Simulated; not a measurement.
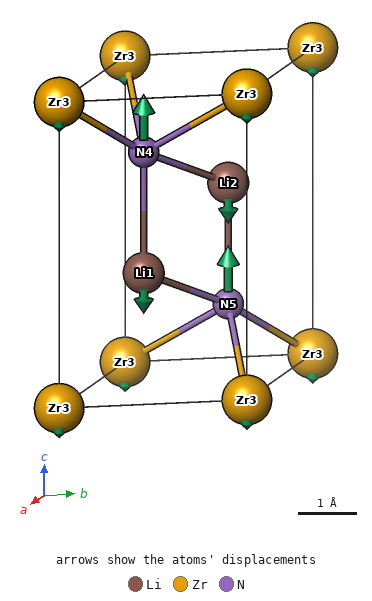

Lattice vibrations of solid Li₂ZrN₂, space group P-3m1 (No. 164), at the zone centre. The optical levels lie at 192 (×2), 404 (×2), 411, 432 (×2), 495, 506, 518 (×2), 616 cm⁻¹. One mode is drawn. The green arrows are the displacements of the atoms (eigenvector over the root of the mass), of arbitrary overall length and sign. A ball-and-stick model of the cell of the calculation, seen slightly off an axis.

The calculation used DFT PBE, scalar-relativistic, plane waves, PAW. Set-up: plane-wave cutoff 420 eV; k-point mesh 12 × 12 × 6; occupations fixed; no spin polarisation.

Frequencies are those without the non-analytic (LO–TO) term.

Q: To which level does it belong?

A: The level at 411 cm⁻¹. This is the A₂u mode, optical level 3 of 8, counted from below, infrared-active by symmetry. The N sublattice moves against the Li and Zr sublattices, along c; it stretches the Li–N bonds (2.16 Å); the kinetic energy is shared as N 76 %, Zr 13 %, Li 11 %. Its infrared intensity is 30 (D/Å)²/amu.

The PBE phonon run behind this took 25 min of wall time on one thread of Intel Xeon at 2.5 GHz (Skylake/Cascade Lake), with a peak memory of 1.4 GiB. Command: `dft run input.yaml --threads 1 --pin off --max-ram 2560MiB --backend cpu --events-out ev --progress --plain --runs-dir out`. The host was shared, and the program was a development build.
